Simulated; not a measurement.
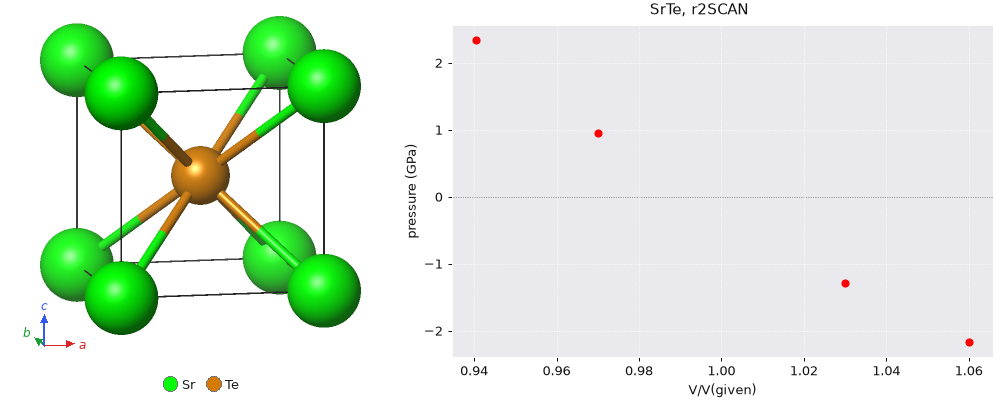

The figure shows the pressure against V/V(given) for SrTe, space group Pm-3m (No. 221). The conventional cell is drawn beside the plot.

Structure:
```
Sr Te
1.0
     4.08792    0.00000    0.00000
     0.00000    4.08792    0.00000
     0.00000    0.00000    4.08792
Sr Te
1 1
Direct
  0.00000 0.00000 0.00000
  0.50000 0.50000 0.50000
```

How it was computed, with an electronic-structure code: periodic Kohn-Sham DFT of a crystal at fixed atoms, scaled to the stated factor times the given cell; pressure positive in compression. Level: r2SCAN.

```csv
setting,value
method,all-electron LAPW
relativity,scalar
k mesh,6×6×6
occupations,Fermi–Dirac
smearing width,0.01 eV
basis error target,0.5 (meV/atom)
nucleus,Gaussian
```

V(given) is 34.16 Å³/atom.

The point at V/V(given) 1.000 is left out of the plot. What does the calculation give there?

| V/V(given) | pressure (GPa) |
| --- | --- |
| 1.000 | −0.256 |

Keep in mind: no spin-orbit coupling on heavy atoms.

Run times: 5 timed runs behind this (inputs of 2 atoms) needed 7.8 to 12 s of wall time each (median 8.3 s), on one thread (processor not recorded). The program was a development build.
